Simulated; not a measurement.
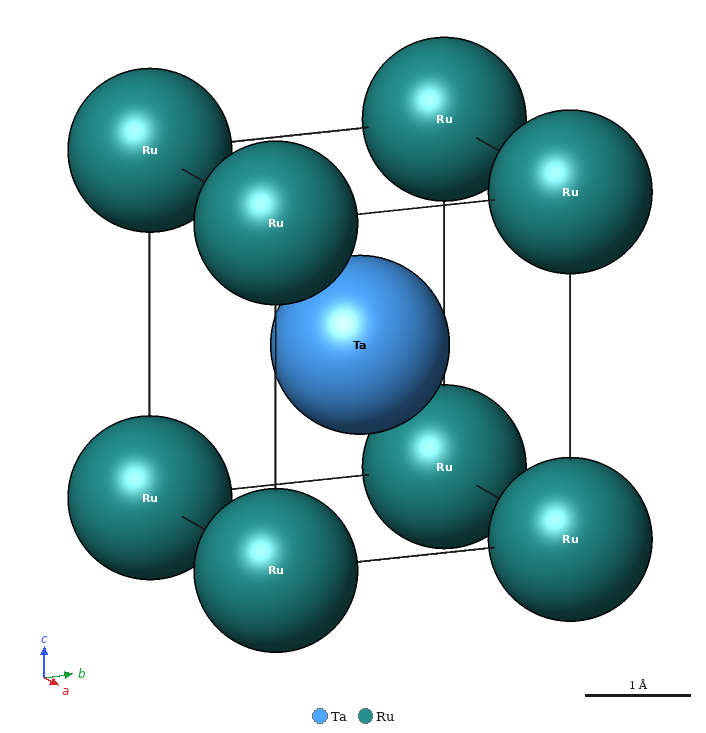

Shown here is a spheres-only view of the crystal, taken slightly off an axis. The frame is the conventional unit cell; atoms at its boundary are shown with their periodic copies. Cell: a = 3.06 Å, b = 3.06 Å, c = 3.42 Å, α = 90.00°, β = 90.00°, γ = 90.00°.

The cell started as a structure as deposited in the Crystallography Open Database. Earlier steps of the study may have refined or changed the cell and positions. It went into a calculation with the program.

What can be read from this drawing?

Answer. The solid is TaRu. Its lattice is primitive tetragonal, its space group P4/mmm (No. 123). Counting shared atoms by their share gives 1 Ta, 1 Ru, or 2 atoms. Around each Ta lie eight Ru and four Ta (about 2.8 Å to Ru, 3.1 Å to Ta). About every Ru there are eight Ta and four Ru (about 2.8 Å to Ta, 3.1 Å to Ru). Some metal-metal contacts may not be counted.

Theory: DFT r2SCAN, scalar-relativistic, plane waves, PAW. Numerical settings: a kinetic-energy cutoff of 500 eV, a 14×14×12 mesh of k-points, Gaussian smearing of 0.1 eV, no spin polarisation.

What does the calculation say: metal or gapped?

Answer. No gap: in this calculation bands cross the Fermi level.

How are the electrons shared out in a Bader analysis?

Answer. Ta +1.19 e; Ru -1.19 e.

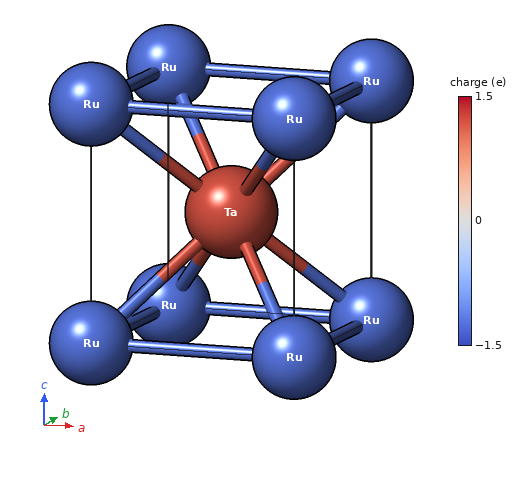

The atoms coloured by those charges. The run's cell of 2 atoms is drawn.

Has the structure come to rest?

Answer. No. All forces vanish to within 0.01 eV/Å. The pressure is -4.4 GPa, so the cell would contract.

The r2SCAN single point behind this (2 atoms in its input) needed 53 s of wall time on one thread (processor not recorded). The program was a development build.
